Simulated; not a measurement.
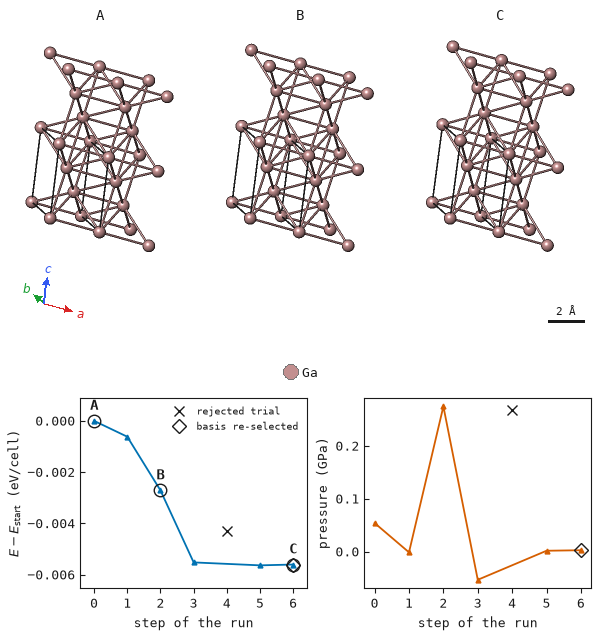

Frames of a relaxation of solid Ga (set up in I4/mmm), marked on the history of the run. The picture is a ball-and-stick view of the cell of the calculation, repeated 2 × 1 × 2 with one cell outlined, seen slightly off an axis.

Case: 3 of 3 In sites taken by Ga, cell and atoms relaxed.

All numbers below come from DFT PBE, scalar-relativistic, plane waves, PAW.

Input
```yaml
crystal:
  lattice:
    - [-2.9892831463, 0.0, 0.0]
    - [0.0, 0.0, -4.2255233856]
    - [1.4946415731, -4.4839247194, 2.1127616928]
  atoms:
    - { symbol: Ga, position: [0.6666666667, 0.6666666667, 0.3333333333] }
    - { symbol: Ga, position: [0.3333333333, 0.3333333333, 0.6666666667] }
    - { symbol: Ga, position: [0.0, 0.0, 0.0] }
basis:
  ecutwfc: 420
kpoints:
  mp_grid: { grid: [14, 14, 14] }
hamiltonian:
  xc: pbe
scf:
  occupations: { method: gaussian, width: 0.1 }
output:
  forces: true
  stress: true
  eigenvalues: true
relax:
  adjacent_minimum: "off"
  f_tol: 0.015
  max_steps: 60
  cell: { stress_tol: 0.15 }
```

Command:
```bash
dft run input.yaml --threads 1 --pin off --max-ram 2560MiB --backend cpu --events-out ev --progress --plain --runs-dir out
```

### Describe the path.

No atom moves by more than 0.005 Å relative to the cell. The drawn cell changes as follows: a 2.989 → 2.948 Å (−1.4 %), b 4.226 → 4.126 Å (−2.4 %), c 5.177 → 5.317 Å (+2.7 %), α 114.1° → 112.8°, β 106.8° → 106.1°; the volume changes by +0.4 %. Among the contacts that change: Ga1–Ga2 2.989 → 3.116 Å, Ga1–Ga1 2.989 → 2.948 Å, Ga1–Ga2 (another image) 2.989 → 2.976 Å. The space group (tolerance 0.01 Å) goes from Fm-3m (No. 225) to Immm (No. 71). After 4 accepted moves (6 points after the start) the energy has fallen by 5.6 meV per cell of the calculation. All forces vanish by symmetry, so only the cell relaxes. The pressure goes from 0.05 to 0.00 GPa. The line search rejected the trial step at point 4 of the run, counted from 0. The SCF was repeated once at an unchanged geometry on a basis and grid sized afresh for the cell, which shifted the energy by less than 0.05 meV per cell of the calculation at most. Cost: 2.4 min on 1 thread of Intel(R) Xeon(R) Platinum 8488C (Sapphire Rapids), with other jobs on the host, peak memory 0.73 GiB. Energy changes below include the shifts from bases selected anew. From step 0 to 2: volume −0.4 %, energy −2.7 meV per cell of the calculation. From step 2 to 6: volume +0.7 %, energy −2.9 meV per cell of the calculation.
